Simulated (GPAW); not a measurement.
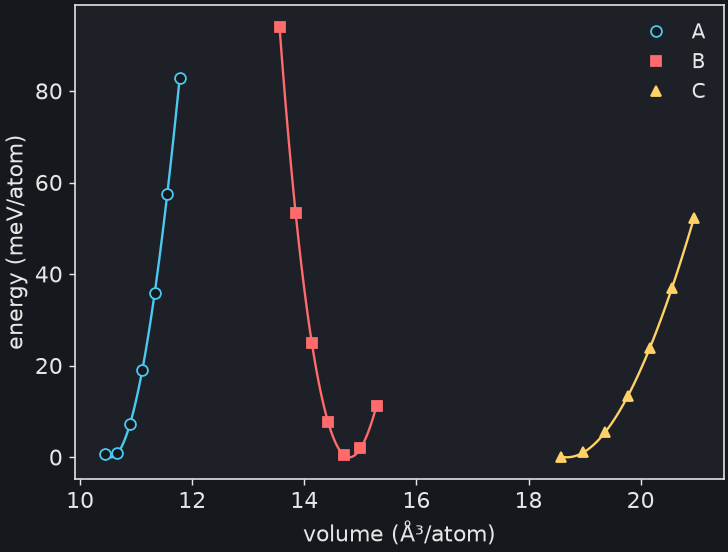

The plot gives the computed energy against volume, with one curve for each compound, for FePt₃, SiNi₃ and YbAl₃ (all in space group Pm-3m (No. 221)). The labels are replaced by letters.

Method: PAW DFT in plane waves, on a grid or in atomic orbitals, collinear spins; energies at scaled volumes of the given cell, shape and fractions fixed, counted from the fit's minimum, third-order Birch-Murnaghan fit (GPAW 26.7.0). Level: r2SCAN, collinear spin.

```tsv
setting	value
occupations	Fermi–Dirac
smearing width	0.05 eV
potentials	GPAW PAW data sets (gpaw data 1.2.1)
```

Question: Which letter stands for which compound?

Answer: A: SiNi3; B: FePt3; C: YbAl3.

Limits of the calculation: compensation charges of f shells cut short (YbAl3); the fit and the printed pressures may not fully agree, or the minimum may lie near the end of the range; nickel data set pressure off other codes (SiNi3); spin-orbit coupling left out, heavy elements (FePt3).

Timing: 3 timed runs behind this (r2SCAN equation of state; inputs of 4 atoms) needed 8.6 to 22 min of wall time each, on 1 to 4 threads or MPI ranks of AMD EPYC 7R43 (Zen 3) or Arm Neoverse V1. The hosts were shared with other jobs, which can slow a run.
